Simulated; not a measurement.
# Geometry relaxation of Al

The run: geometry relaxation of Al (slab, 6 atoms in the cell). Method and program: DFT PBE, scalar-relativistic, plane waves, PAW, no spin polarisation.

The structure derives from an entry of the Crystallography Open Database. It belongs to a series of runs on one base structure; here: (1 0 0) slab, atoms relaxed. Figures and captions count atoms from 1; the log counts them from 0 in places.

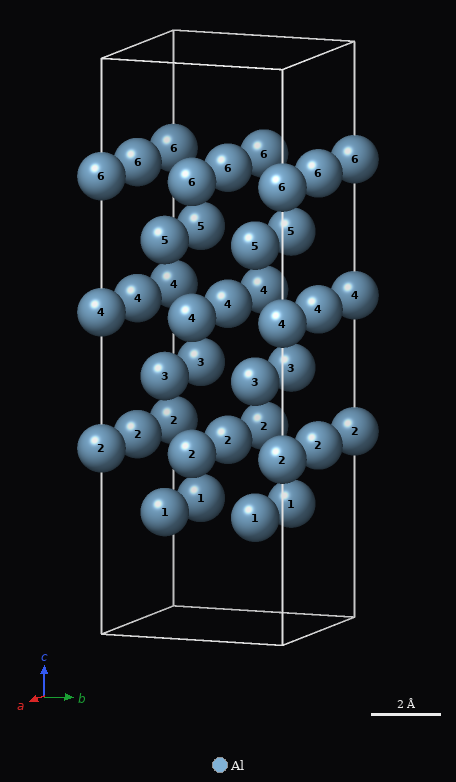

**Figure 1.** The structure as given in the input (spheres-only view of the 2 × 2 repeat of the cell, with the vacuum cut short, seen slightly off an axis; atoms are numbered from 1 in the order of the input). An atom can appear more than once, as a periodic image.

### The input
```yaml
crystal:
  lattice:
    - [2.857151384, 0.0, 0.0]
    - [0.0, 2.857151384, 0.0]
    - [0.0, 0.0, 25.1015555926]
  atoms:
    - { symbol: Al, position: [0.5, 0.5, 0.2987862634] }
    - { symbol: Al, position: [0.0, 0.0, 0.379271758] }
    - { symbol: Al, position: [0.5, 0.5, 0.4597572527] }
    - { symbol: Al, position: [0.0, 0.0, 0.5402427473] }
    - { symbol: Al, position: [0.5, 0.5, 0.620728242] }
    - { symbol: Al, position: [0.0, 0.0, 0.7012137366] }
basis:
  ecutwfc: 420
kpoints:
  mp_grid: { grid: [12, 12, 1] }
hamiltonian:
  xc: pbe
scf:
  occupations: { method: gaussian, width: 0.1 }
output:
  forces: true
  eigenvalues: true
relax:
  adjacent_minimum: "off"
  f_tol: 0.02
  max_steps: 60
efield:
  axis: 3
  dipole_correction: true
  ramp_width: 0.04
```

Run as:
```bash
dft run input.yaml --threads 1 --pin off --max-ram 2560MiB --backend cpu --events-out ev --progress --plain --runs-dir out
```

### What the program printed
```
Engine: dft, x86_64-unknown-linux-gnu
Pseudopotentials: kind: paw
Pseudopotential: Al, paw, valence charge 3, recommended cutoff 420 eV (normal), Al.paw
Functional definition: PBE
  parameter kappa = 0.804
  parameter beta = 0.06672455060314922
  exchange = pbe_x(kappa = kappa, mu = beta*pi^2/3)
  correlation = pbe_c(beta = beta)
Crystal: 6 atoms, lattice volume = 204.912 Å³
Basis set: ecut = 420 eV, 4031 PW (Γ), exchange–correlation on 40×40×360 points (8 copies of the dense FFT grid, shifted against one another)
Bands: 15, of which v1, the nominal top of the filled ones, is band 9 counted from 1 (8 counted from 0)
Symmetry: 8 space group operations
k-points: 28 of 144
Non-local potential: Al, projectors of the file, l = 0: 2, l = 1: 2, l = 2: 1
PAW form: soft (Blöchl's): semilocal exchange-correlation on the pseudo side does not see the compensation charge
PAW one-centre angular grid: Al, 110 points (default); XC on 64 Gauss nodes
Initial density: superposition of atomic densities (neutral atoms: chi_scale 0, normalization atom), corrected by the library's trained network
Initial wavefunctions: pseudopotential atomic-orbital guess
Functional: x = pbe(κ = 0.804, μ = 0.2195149727645171), c = pbe(β = 0.06672455060314922)
SCF iter   1: F=—  HF=-3224.073998 eV  |F-HF|=—  |Δ(HF+E_count)|=         —  Δρ=1.45e-3  dr2=5.07e-2  ethr=1.77e-3  p=0.000 e·Å  D=4.73e-14 V/Å  ΔV_dip=-0.00 eV  dr2_dipole=6.72e-7  V_vac-E_F(+/−)=4.09/4.09 eV  ⟨swp⟩=8.3  Hψ=3190  notcnv=0
efield: sawtooth ramp at fractional position 0.9800 (placed from the atoms, in the widest stretch of the axis that holds none; the zero of the levels goes with the place), width 0.0400; the density the first Hamiltonian is built on has a dipole p = 0.000 e·Å; the dipole correction subtracts the counter field D = 4.73e-14 V/Å, which shifts the + side's vacuum level by -0.00 eV against the − side's; the planar-averaged density in the ramp window peaks in size at 5.3e-5 e/Å³
preconditioner: auto → LDOS  [metal: Δε(μ)=0.067 eV  Ē_g=6.509 eV  σ=0.100 eV  W_gap=0.37  n_scr=14 (ndim 8)  ℏωp=11.0 eV  f_vac=0.411  D(μ)=2.63/eV (n_scr^D=12)  β→1.0]
SCF iter   2: F=—  HF=-3224.070757 eV  |F-HF|=—  |Δ(HF+E_count)|=   3.24e-3  Δρ=9.30e-4  dr2=1.18e-2  ethr=2.82e-4  p=-0.000 e·Å  D=-4.50e-6 V/Å  ΔV_dip=0.00 eV  dr2_dipole=8.52e-7  V_vac-E_F(+/−)=4.23/4.23 eV  ⟨swp⟩=1.7  Hψ=715  notcnv=0  defer=12
SCF iter   3: F=—  HF=-3224.069786 eV  |F-HF|=—  |Δ(HF+E_count)|=   9.71e-4  Δρ=1.65e-4  dr2=2.75e-4  ethr=6.58e-5  p=-0.000 e·Å  D=-3.64e-6 V/Å  ΔV_dip=0.00 eV  dr2_dipole=1.25e-7  V_vac-E_F(+/−)=4.23/4.23 eV  ⟨swp⟩=2.0  Hψ=514  notcnv=0  defer=12
SCF iter   4: F=—  HF=-3224.070124 eV  |F-HF|=—  |Δ(HF+E_count)|=   3.38e-4  Δρ=3.38e-5  dr2=2.86e-6  ethr=1.53e-6  p=0.000 e·Å  D=4.78e-7 V/Å  ΔV_dip=-0.00 eV  dr2_dipole=1.09e-12  V_vac-E_F(+/−)=4.23/4.23 eV  ⟨swp⟩=2.3  Hψ=649  notcnv=0  defer=12
iter 5 did not close the SCF: its close was put off for the readings that it lacked (scf_convergence_deferred on its scf_iter line)
SCF iter   5: F=-3224.070128 eV  HF=-3224.070128 eV  |F-HF|=9.06e-8  |Δ(HF+E_count)|=   3.70e-6  Δρ=5.13e-6  dr2=1.09e-7  ethr=1.59e-8  p=0.000 e·Å  D=2.75e-8 V/Å  ΔV_dip=-0.00 eV  dr2_dipole=9.01e-11  V_vac-E_F(+/−)=4.23/4.23 eV  ⟨swp⟩=2.6  Hψ=715  notcnv=0  defer=12
iter 6 did not close the SCF: its close was put off until two iterations running show no level that it waits for move by more than its bar (scf_convergence_deferred on its scf_iter line)
SCF iter   6: F=-3224.070128 eV  HF=-3224.070128 eV  |F-HF|=6.41e-9  |Δ(HF+E_count)|=   1.10e-7  Δρ=1.10e-6  dr2=8.25e-9  ethr=6.06e-10  p=-0.000 e·Å  D=-1.40e-7 V/Å  ΔV_dip=0.00 eV  dr2_dipole=1.64e-12  V_vac-E_F(+/−)=4.22/4.22 eV  ⟨swp⟩=10.9  Hψ=2388  notcnv=0
iter 7 did not close the SCF: its close was put off until two iterations running show no level that it waits for move by more than its bar (scf_convergence_deferred on its scf_iter line)
SCF iter   7: F=-3224.070128 eV  HF=-3224.070128 eV  |F-HF|=7.26e-10  |Δ(HF+E_count)|=   8.92e-9  Δρ=4.47e-7  dr2=1.22e-9  ethr=4.58e-11  p=0.000 e·Å  D=7.37e-8 V/Å  ΔV_dip=-0.00 eV  dr2_dipole=3.67e-13  V_vac-E_F(+/−)=4.22/4.22 eV  ⟨swp⟩=1.8  Hψ=1274  notcnv=0
SCF iter   8: F=-3224.070128 eV  HF=-3224.070128 eV  |F-HF|=1.59e-11  |Δ(HF+E_count)|=   1.43e-9  Δρ=7.95e-8  dr2=2.80e-11  ethr=6.76e-12  p=-0.000 e·Å  D=-3.91e-9 V/Å  ΔV_dip=0.00 eV  dr2_dipole=2.47e-15  V_vac-E_F(+/−)=4.22/4.22 eV  ⟨swp⟩=1.5  Hψ=1286  notcnv=0
the search or the solves at the SCF's close seem to have found levels that the self-consistency loop had missed (the run counts 1). By its estimate they hold under 1e-12 electrons; where the run keeps them, the occupations were computed again with them
SCF 1 converged in 8 iterations: F = -3224.070128 eV  dr2 = 2.80e-11
  greatest PAW one-centre occupation: 0.476 electrons in one spin orbital (limit 2), on the Al atom at site 5 (counted from 0), in its partial waves of l = 0
relax step   1: F+E_penalty+E_count = -3224.07012792 eV  Δ(F+E_penalty+E_count) = +0.000e0 eV  max|allowed force component| = 5.542e-2 eV/Å  Δτ_max = 0.0000 Å  (8 SCF iters, dr2 threshold 1.00e-5 eV, accepted)
Initial density: handed on by an earlier stage of this run
Initial wavefunctions: those handed on with the density
iter 1 solved again at ethr=4.90e-5 eV; its pass at ethr=3.10e-3 eV (dr2=8.82e-3 eV) is discarded
SCF iter   1: F=—  HF=-3224.071723 eV  |F-HF|=—  |Δ(HF+E_count)|=         —  Δρ=6.36e-4  dr2=8.95e-3  ethr=4.90e-5  p=-0.000 e·Å  D=-3.91e-9 V/Å  ΔV_dip=0.00 eV  dr2_dipole=1.37e-12  V_vac-E_F(+/−)=4.24/4.24 eV  ⟨swp⟩=2.1  Hψ=1815  notcnv=0  defer=30
efield: sawtooth ramp at fractional position 0.9800 (handed on by an earlier solve), width 0.0400; the density the first Hamiltonian is built on has a dipole p = -0.000 e·Å; the dipole correction subtracts the counter field D = -3.91e-9 V/Å, which shifts the + side's vacuum level by +0.00 eV against the − side's; the planar-averaged density in the ramp window peaks in size at 2.7e-7 e/Å³
preconditioner: auto → LDOS  [metal: Δε(μ)=0.076 eV  Ē_g=6.526 eV  σ=0.100 eV  W_gap=0.41  n_scr=14 (ndim 8)  ℏωp=11.0 eV  f_vac=0.410  D(μ)=2.55/eV (n_scr^D=10)  β→1.0]
SCF iter   2: F=—  HF=-3224.070881 eV  |F-HF|=—  |Δ(HF+E_count)|=   8.42e-4  Δρ=2.47e-4  dr2=5.99e-4  ethr=4.90e-5  p=-0.000 e·Å  D=-1.06e-7 V/Å  ΔV_dip=0.00 eV  dr2_dipole=2.07e-11  V_vac-E_F(+/−)=4.23/4.23 eV  ⟨swp⟩=1.7  Hψ=461  notcnv=0  defer=30
SCF iter   3: F=—  HF=-3224.070869 eV  |F-HF|=—  |Δ(HF+E_count)|=   1.23e-5  Δρ=7.68e-5  dr2=5.49e-5  ethr=3.33e-6  p=0.000 e·Å  D=1.03e-7 V/Å  ΔV_dip=-0.00 eV  dr2_dipole=8.61e-12  V_vac-E_F(+/−)=4.24/4.24 eV  ⟨swp⟩=1.9  Hψ=530  notcnv=0  defer=30
SCF iter   4: F=—  HF=-3224.071171 eV  |F-HF|=—  |Δ(HF+E_count)|=   3.02e-4  Δρ=2.06e-5  dr2=2.86e-6  ethr=3.05e-7  p=0.000 e·Å  D=1.39e-7 V/Å  ΔV_dip=-0.00 eV  dr2_dipole=2.87e-12  V_vac-E_F(+/−)=4.24/4.24 eV  ⟨swp⟩=2.2  Hψ=572  notcnv=0  defer=30
SCF iter   5: F=—  HF=-3224.071171 eV  |F-HF|=—  |Δ(HF+E_count)|=   2.80e-7  Δρ=4.23e-6  dr2=1.21e-7  ethr=1.59e-8  p=-0.000 e·Å  D=-1.32e-7 V/Å  ΔV_dip=0.00 eV  dr2_dipole=5.76e-14  V_vac-E_F(+/−)=4.24/4.24 eV  ⟨swp⟩=2.4  Hψ=614  notcnv=0  defer=30
iter 6 did not close the SCF: its close was put off until two iterations running show no level that it waits for move by more than its bar (scf_convergence_deferred on its scf_iter line)
SCF iter   6: F=-3224.071171 eV  HF=-3224.071171 eV  |F-HF|=5.64e-9  |Δ(HF+E_count)|=   5.55e-8  Δρ=9.07e-7  dr2=6.52e-9  ethr=5.56e-10  p=0.000 e·Å  D=1.24e-8 V/Å  ΔV_dip=-0.00 eV  dr2_dipole=2.73e-13  V_vac-E_F(+/−)=4.24/4.24 eV  ⟨swp⟩=11.0  Hψ=2508  notcnv=0
iter 7 did not close the SCF: its close was put off until two iterations running show no level that it waits for move by more than its bar (scf_convergence_deferred on its scf_iter line)
SCF iter   7: F=-3224.071171 eV  HF=-3224.071171 eV  |F-HF|=2.54e-10  |Δ(HF+E_count)|=   9.98e-9  Δρ=2.34e-7  dr2=2.70e-10  ethr=3.62e-11  p=-0.000 e·Å  D=-1.21e-8 V/Å  ΔV_dip=0.00 eV  dr2_dipole=3.41e-14  V_vac-E_F(+/−)=4.24/4.24 eV  ⟨swp⟩=2.6  Hψ=1335  notcnv=0
SCF iter   8: F=-3224.071171 eV  HF=-3224.071171 eV  |F-HF|=4.55e-12  |Δ(HF+E_count)|=  3.46e-10  Δρ=4.46e-8  dr2=1.11e-11  ethr=1.50e-12  p=-0.000 e·Å  D=-8.50e-10 V/Å  ΔV_dip=0.00 eV  dr2_dipole=2.31e-16  V_vac-E_F(+/−)=4.24/4.24 eV  ⟨swp⟩=1.1  Hψ=1213  notcnv=0
SCF 2 converged in 8 iterations: F = -3224.071171 eV  dr2 = 1.11e-11
  greatest PAW one-centre occupation: 0.475 electrons in one spin orbital (limit 2), on the Al atom at site 0 (counted from 0), in its partial waves of l = 0
relax step   2: F+E_penalty+E_count = -3224.07117129 eV  Δ(F+E_penalty+E_count) = -1.043e-3 eV  max|allowed force component| = 6.655e-3 eV/Å  Δτ_max = 0.0291 Å  (8 SCF iters, accepted)
```

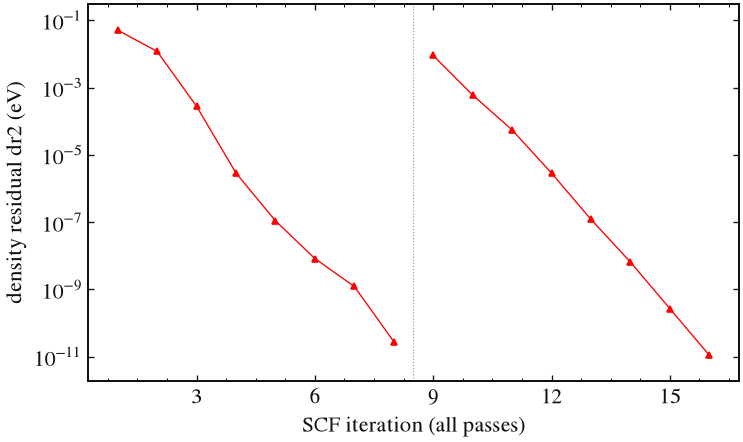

**Figure 2.** Convergence of the self-consistent field: density residual dr2 against the SCF iteration. The dotted lines part the SCF passes of the relaxation: geometry steps, rejected trials and re-solves on a re-selected basis. The passes take 8 and 8 iterations.

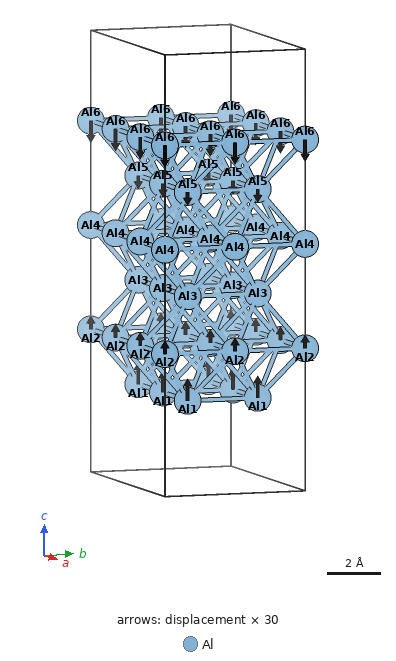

**Figure 3.** The starting structure with the displacements as black arrows, magnified 30 times (ball-and-stick view of the 3 × 2 repeat of the cell, with the vacuum cut short, seen slightly off an axis). The largest moves, 0.029 Å, are those of Al1 and Al6. The cell doesn't change. Distances before and after: Al2–Al3 2.857 → 2.842 Å, Al1–Al2 2.857 → 2.849 Å. Over 1 geometry step the energy falls by 1.0 meV per cell of the calculation. The largest force component goes from 0.055 to 0.0067 eV/Å. (Atoms are counted from 1 in the order of the input.)

```
SCF converged after 8 iterations
Free energy (F): -3224.071171 eV
Harris-Foulkes:  -3224.071171 eV  (|F-HF|=4.55e-12)
Internal energy: -3224.058118 eV  (E = F + TS)
E sigma→0 (E₀):  -3224.064644 eV
Entropy (-TS):   -0.013054 eV (-2.176 meV/atom)
Fermi energy:    1.705199 eV
Dipole field:    D = 0.000000 V/Å  (p = 0.000000 e·Å, saw-weighted, corrected)
Work function:   Φ+ = 4.2409 eV   Φ− = 4.2409 eV
Levels:          The Fermi level and band energies are counted from a zero that moves with the ramp; work functions are not
--- Per-component energies (eV) ---
  E_band       = -45.455338
  E_kinetic    = 132.206761
  E_local      = -3992.840094  (includes V_loc(G=0)·N_el)
  E_nonlocal   = 62.607720
  E_hartree    = 1972.317472
  E_xc         = -235.753064
  E_vxc        = -170.166582  (∫ρ·V_xc dr)
  E_paw        = -2803.920026  (= ΣΔE_a)
  E_vpaw       = -21.898158  (= ΣTr[D̂ρ^β])
  E_aug_tail   = -0.000013  (compensation charges beyond the density's cutoff)
  E_efield     = 0.000000  (sawtooth field / dipole correction)
  E_vefield    = 0.000000  (∫n·V_field dr)
  E_ewald      = 1641.323126
  E_smearing   = -0.013054  (= −TS)
  E_closure    = 0.000000  (closes the sum)
  Σ components = -3224.071171   (vs F -3224.071171, Δ=0.00e0)
--- Forces (eV/Å), atoms counted from 1 ---
  atom   1  Al     0.00000000     0.00000000    -0.00607729
  atom   2  Al    -0.00000000     0.00000000    -0.00665468
  atom   3  Al     0.00000000     0.00000000     0.00331625
  atom   4  Al    -0.00000000     0.00000000    -0.00331624
  atom   5  Al     0.00000000     0.00000000     0.00665433
  atom   6  Al    -0.00000000     0.00000000     0.00607764
  max |Σ_I F_I| component: 1.17e-8 eV/Å
--- Band table (eV; the first three rows and the last of 28) ---
  k-point 0: bands = ["-9.2569", "-8.5935", "-7.4791", "-6.0277", "-4.1954", "-2.0135", "-0.4789", "2.3593", "4.3613", "5.5795", "5.9347", "7.0859", "7.3910", "7.4382", "7.4382"]
  k-point 1: bands = ["-9.1312", "-8.4684", "-7.3548", "-5.9045", "-4.0733", "-1.8921", "-0.3626", "2.4729", "4.4707", "5.0760", "5.6720", "5.7053", "6.0747", "6.6958", "7.5154"]
  k-point 2: bands = ["-8.7550", "-8.0938", "-6.9827", "-5.5355", "-3.7078", "-1.5292", "-0.0146", "2.5821", "3.0278", "3.3531", "4.4216", "4.8690", "5.7869", "6.0815", "6.4456"]
  k-point 27: bands = ["-1.0668", "-1.0668", "-0.4601", "-0.4601", "0.2584", "0.2584", "0.5744", "0.5744", "0.8937", "0.8937", "1.9235", "1.9235", "2.0627", "2.0627", "3.4880"]
--- Relaxed structure (2 steps of the walk, 2 accepted, 0 SCFs on fresh bases) ---
  F+E_penalty+E_count = -3224.07117129 eV   max|allowed force component| = 6.655e-3 eV/Å
  atoms:
    - { symbol: Al, position: [0.5, 0.5, 0.2999439758397853] }
    - { symbol: Al, position: [3.510799316826418e-36, 0.0, 0.37999379600376954] }
    - { symbol: Al, position: [0.5, 0.5, 0.45963413391456376] }
    - { symbol: Al, position: [3.510799316826418e-36, 0.0, 0.5403658671700852] }
    - { symbol: Al, position: [0.5, 0.5, 0.6200062057797164] }
    - { symbol: Al, position: [-9.128078223748687e-36, 0.0, 0.7000560212920796] }
```

### Trajectory as extended XYZ (Å, eV, eV/Å), 2 frames, from step=1 to step=2
```
6
Lattice="2.8572 0.0000 0.0000 0.0000 2.8572 0.0000 0.0000 0.0000 25.1016" Properties=species:S:1:pos:R:3:forces:R:3 step=1 energy=-3224.07013
Al    1.4286    1.4286    7.5000    0.0000   0.0000   0.0252
Al    0.0000    0.0000    9.5203    0.0000   0.0000   0.0222
Al    1.4286    1.4286   11.5406    0.0000   0.0000  -0.0554
Al    0.0000    0.0000   13.5609    0.0000   0.0000   0.0554
Al    1.4286    1.4286   15.5812    0.0000   0.0000  -0.0222
Al    0.0000    0.0000   17.6016    0.0000   0.0000  -0.0252
6
Lattice="2.8572 0.0000 0.0000 0.0000 2.8572 0.0000 0.0000 0.0000 25.1016" Properties=species:S:1:pos:R:3:forces:R:3 step=2 energy=-3224.07117
Al    1.4286    1.4286    7.5291    0.0000   0.0000  -0.0061
Al    0.0000    0.0000    9.5384    0.0000   0.0000  -0.0067
Al    1.4286    1.4286   11.5375    0.0000   0.0000   0.0033
Al    0.0000    0.0000   13.5640    0.0000   0.0000  -0.0033
Al    1.4286    1.4286   15.5631    0.0000   0.0000   0.0067
Al    0.0000    0.0000   17.5725    0.0000   0.0000   0.0061
```

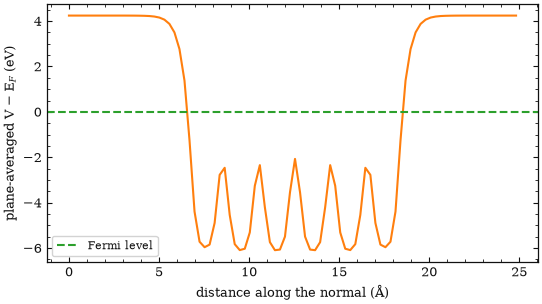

**Figure 4.** Plane average of the electrostatic potential energy of an electron across the cell, from the Fermi level. The vacuum level lies 4.24 eV above the Fermi level.

### Summary

| quantity | value |
| --- | --- |
| outcome | converged |
| electrons treated | 18 |
| free energy | −3224.0712 eV |
| work function, top face | 4.24 eV |
| work function, bottom face | 4.24 eV |
| Fermi energy | 1.705 eV |
| gap on the k-point mesh | none (metallic) |
| final volume | 204.91 Å³ |
| work function (upper face) | 4.24 eV |
| largest force (length of the vector) at the end | 0.007 eV/Å |
| hardware | 1 thread of Intel Xeon @ 2.70GHz, 189 GiB of memory available, shared host |
| wall time | 20 s |
| peak memory | 0.42 GiB |
